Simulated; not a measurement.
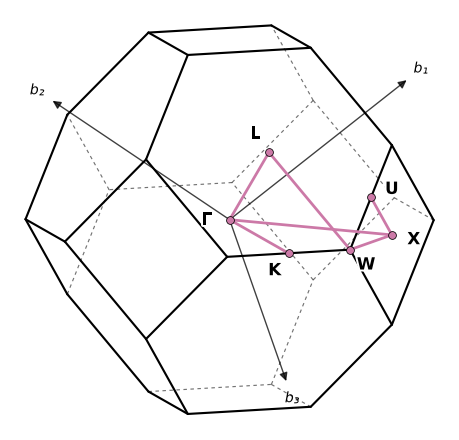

Crystal: YIr2, the end point of a relaxation with DFT, PAW plane waves, r2scan+U. The first Brillouin zone and its special points. All values are computed from the atomic coordinates in the standard setting (tolerance 0.002 Å).

Space group Fd-3m (No. 227, origin choice 1); a = 7.520 Å, b = 7.520 Å, c = 7.520 Å, α = 90.00°, β = 90.00°, γ = 90.00°.

Labels and path follow the convention of Hinuma et al. (2017), as computed by seekpath; the arrows show the directions of the reciprocal primitive vectors b₁, b₂, b₃, in which coordinates are given; lengths include the factor 2π.

List the special points with their coordinates and distances from Γ.

Answer.
```json
{"point": "Γ", "k₁": "0", "k₂": "0", "k₃": "0", "length of k (1/Å)": "0.000"}
{"point": "X", "k₁": "1/2", "k₂": "0", "k₃": "1/2", "length of k (1/Å)": "0.836"}
{"point": "L", "k₁": "1/2", "k₂": "1/2", "k₃": "1/2", "length of k (1/Å)": "0.724"}
{"point": "W", "k₁": "1/2", "k₂": "1/4", "k₃": "3/4", "length of k (1/Å)": "0.934"}
{"point": "K", "k₁": "3/8", "k₂": "3/8", "k₃": "3/4", "length of k (1/Å)": "0.886"}
{"point": "U", "k₁": "5/8", "k₂": "1/4", "k₃": "5/8", "length of k (1/Å)": "0.886"}
```

What is the zone's volume?

Answer. (2π)³ over the primitive cell's volume of 106.31 Å³: 2.33 Å⁻³.

Run time: the run behind this (6 atoms in its input) took 31 s of wall time on 2 threads of Intel Xeon 6975P-C (Granite Rapids). Command: `dft run input.yaml --threads 2 --pin off --max-ram 3584MiB --backend cpu --events-out ev --progress --plain --runs-dir out`. The host was shared, and the program was a development build.
